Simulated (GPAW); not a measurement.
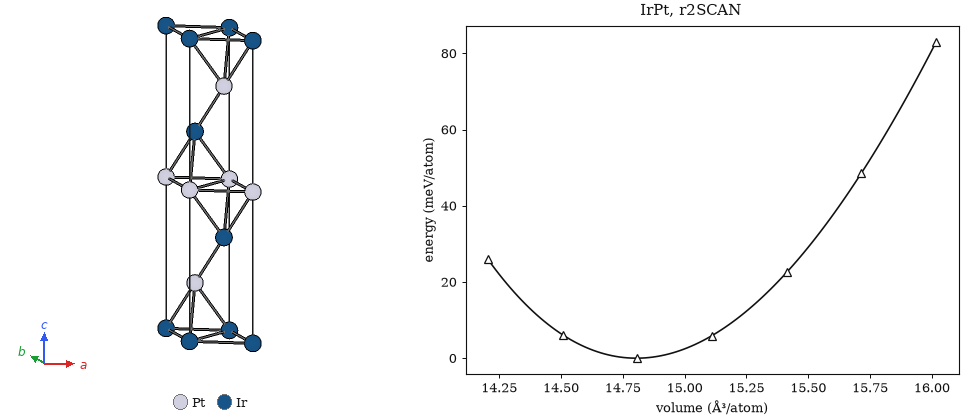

The picture above shows the energy against volume for IrPt, space group R-3m (No. 166). The conventional cell is drawn beside the plot.

The given structure:
```xyz
2
Lattice="1.3924 0.8039 4.4997 -1.3924 0.8039 4.4997 0.0000 -1.6078 4.4997" Properties=species:S:1:pos:R:3 pbc="T T T"
Pt    0.0000    0.0000    6.7495
Ir    0.0000    0.0000    0.0000
```

How it was computed, with GPAW 26.7.0: PAW DFT in plane waves, on a grid or in atomic orbitals, no spin polarisation; energies at scaled volumes of the given cell, shape and fractions fixed, counted from the fit's minimum, third-order Birch-Murnaghan fit. Level: r2SCAN.

- k mesh: 7×7×7
- occupations: Fermi–Dirac
- smearing width: 0.05 eV
- potentials: GPAW PAW data sets (gpaw data 1.2.1)
- wave cutoff: 600 eV
- program settings: basis pw

This calculation gives: equilibrium volume 14.80 Å³/atom and bulk modulus 314 GPa.

Now the level changes from r2SCAN to LDA. How do these quantities change?

The equilibrium volume falls from 14.80 to 14.22 Å³/atom (−3.9 %) and the bulk modulus rises from 314 to 353 GPa (+12 %).

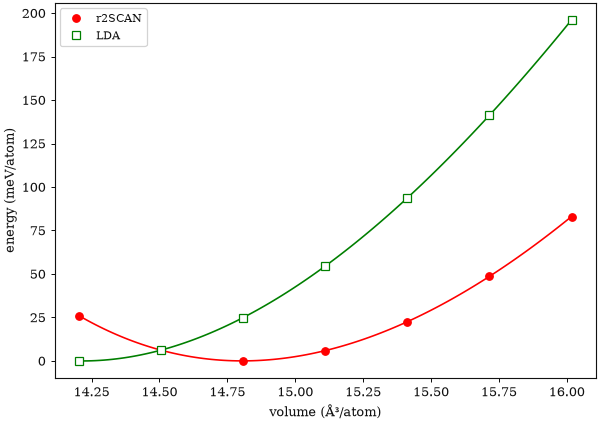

The two results together.

For both, limits of the calculation: coarse k mesh; the fit and the printed pressures may not fully agree, or the minimum may lie near the end of the range; spin-orbit coupling left out, heavy elements; the atomic fractions, and in a volume scan the shape, are frozen while scaling, which makes layered, chain and framework solids too stiff.

V0 and the bulk modulus come from third-order Birch–Murnaghan fits.

Wall times with 2 atoms in the input: LDA equation of state, 5.4 min on one thread of Arm Neoverse V2; r2SCAN equation of state, 7.3 min on 4 MPI ranks of Arm Neoverse V1. This isn't a like-for-like benchmark. The hosts were shared with other jobs, which can slow a run.
